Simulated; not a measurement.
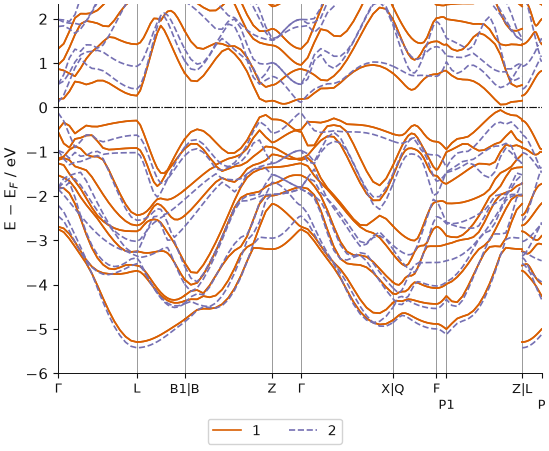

Band structures of Bi2Te3, space group R-3m, 5 atoms in the primitive cell (a = 4.386 Å, c = 30.497 Å (hexagonal axes)), by two methods on the same cell. Each is counted from its own Fermi level.

Q: Which curve is which? The methods: PBEsol, PBEsol+SOC.

A: 1 is PBEsol+SOC; 2 is PBEsol. PBEsol+SOC gives a gap of 0.12 eV along the path and PBEsol gives a gap of 0.24 eV along the path. Spin-orbit coupling splits levels that are degenerate without it.

Settings. PBEsol+SOC: built-in PAW, spin-orbit coupling, no magnetisation, 7×7×7 k mesh, 420 eV cutoff, Fermi-Dirac smearing of 0.05 eV. PBEsol: built-in PAW, no spin polarisation, no spin-orbit coupling, 7×7×7 k mesh, 420 eV cutoff, Fermi-Dirac smearing of 0.05 eV.

In reduced coordinates of the cell that was run, L is (0.5, 0, 0), B1 is (0.5, 0.177, −0.177), B is (0.823, 0.5, 0.177), Z is (0.5, 0.5, 0.5), X is (0.339, 0, −0.339), Q is (0.661, 0.339, 0), F is (0.5, 0.5, 0), P1 is (0.661, 0.661, 0.177) and P is (0.823, 0.339, 0.339). The PAW data sets were made with another functional. PBEsol: with spin-orbit coupling the bands at Γ invert, which makes this a topological insulator.

Wall-clock times with 5 atoms in the input: PBEsol band structure, 48 s; PBEsol band structure with spin-orbit coupling, 6.1 min. They ran on 2 threads of Intel Xeon at 2.5 GHz (Skylake/Cascade Lake). The times give a sense of scale, and aren't a controlled comparison. The hosts were shared with other jobs. The program was a development build.
